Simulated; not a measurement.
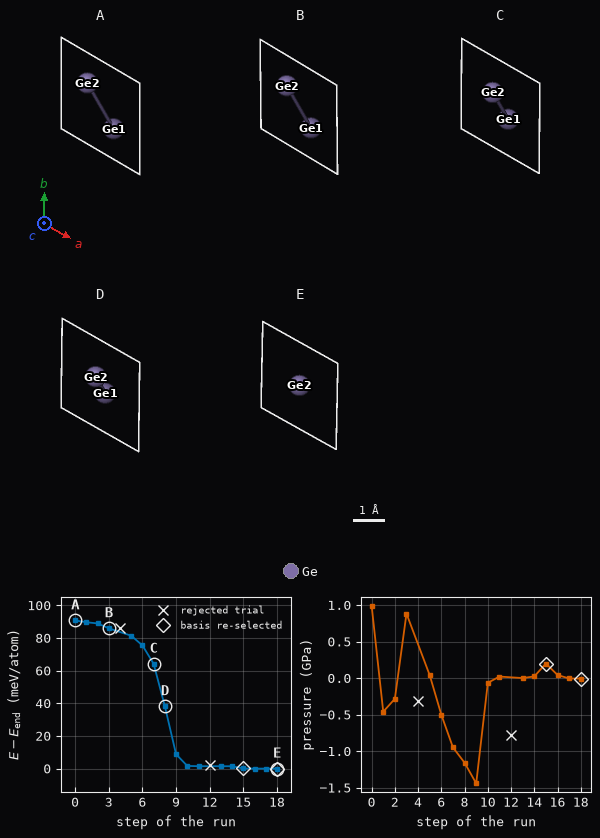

Frames of a relaxation of crystalline Ge (set up in Cmcm), marked on the history of the run. The picture is a ball-and-stick view of the cell of the calculation, seen along the c axis.

All numbers below come from DFT PBE+D3(BJ), scalar-relativistic, plane waves, PAW.

The input:
```yaml
crystal:
  lattice:
    - [1.488052925, -2.59468961, 0.0]
    - [1.488052925, 2.59468961, 0.0]
    - [0.0, 0.0, 4.72759579]
  atoms:
    - { symbol: Ge, position: [0.66655337, 0.33344663, 0.25] }
    - { symbol: Ge, position: [0.33344663, 0.66655337, 0.75] }
basis:
  ecutwfc: 420
kpoints:
  mp_grid: { grid: [16, 16, 10] }
hamiltonian:
  xc: pbe
  dispersion: d3bj
scf:
  occupations: { method: gaussian, width: 0.1 }
output:
  forces: true
  stress: true
  eigenvalues: true
relax:
  adjacent_minimum: "off"
  f_tol: 0.005
  max_steps: 80
  cell: { stress_tol: 0.05 }
```

Command:
```bash
dft run input.yaml --threads 1 --pin off --max-ram 2560MiB --backend cpu --events-out ev --progress --plain --runs-dir out
```

> Describe the path.

The energy falls by 90.8 meV per atom in 14 accepted moves (18 points after the start). The largest force component goes from 0.008 to under 0.0001 eV/Å. Pressure: 0.99 GPa at the start and −0.01 GPa at the end. The line search rejected the trial steps at points 4, 12 of the run, counted from 0. At 2 points the geometry stayed and the basis and grid were re-selected for the new cell (energy shift of 1.4 meV per atom at most each time). The largest moves relative to the cell, 0.80 Å, are those of Ge1 and Ge2. Ge1 goes along [−1 1 0]. The volume changes by +1.8 %, with a = b 2.991 → 2.816 Å (−5.9 %), c 4.728 → 5.308 Å (+12.3 %), γ 120.3° → 118.0°. Some distances before and after: Ge1–Ge2 2.924 → 3.869 Å, Ge1–Ge2 (another image) 2.928 → 2.654 Å, Ge1–Ge1 2.991 → 2.816 Å, Ge1–Ge1 (another image) 2.976 → 2.899 Å. The space group (tolerance 0.01 Å) goes from Cmcm (No. 63) to Cmmm (No. 65). The run took 3.7 min on 1 thread of Arm Neoverse V2, on a shared host, peak memory 0.52 GiB. Energy changes below include the shifts from bases selected anew. From step 0 to 3: Ge atoms move most (0.05 Å), volume +0.3 %, energy −4.8 meV per atom. From step 3 to 7: Ge atoms move most (0.29 Å), volume +2.8 %, energy −21.7 meV per atom. From step 7 to 8: Ge atoms move most (0.19 Å), volume +0.7 %, energy −26.0 meV per atom. From step 8 to 18: Ge atoms move most (0.30 Å), volume −2.0 %, energy −38.2 meV per atom.

```csv
step,"E − E(0), meV/atom","largest force component, eV/Å","pressure, GPa","volume, Å³/atom",note
0,0.00,0.0080,0.99,18.253,
1,-1.10,0.0094,-0.46,18.624,
2,-1.82,0.0111,-0.28,18.573,
3,-4.82,0.0190,0.88,18.304,
4,-4.60,0.0187,-0.32,18.580,rejected
5,-9.34,0.0444,0.04,18.489,
6,-15.30,0.0943,-0.50,18.646,
7,-26.57,0.0855,-0.95,18.824,
8,-52.57,0.0352,-1.16,18.948,
9,-81.97,0.0805,-1.44,18.897,
10,-89.11,0.0035,-0.06,18.532,
11,-89.28,0.0015,0.02,18.522,
12,-88.36,0.0164,-0.78,18.721,rejected
13,-89.31,0.0003,0.00,18.525,
14,-89.31,0.0004,0.02,18.521,
15,-90.68,0.0005,0.20,18.521,"same geometry, new basis"
16,-90.76,0.0001,0.04,18.562,
17,-90.76,0.0000,0.00,18.573,
18,-90.77,0.0000,-0.01,18.573,"same geometry, new basis"
```
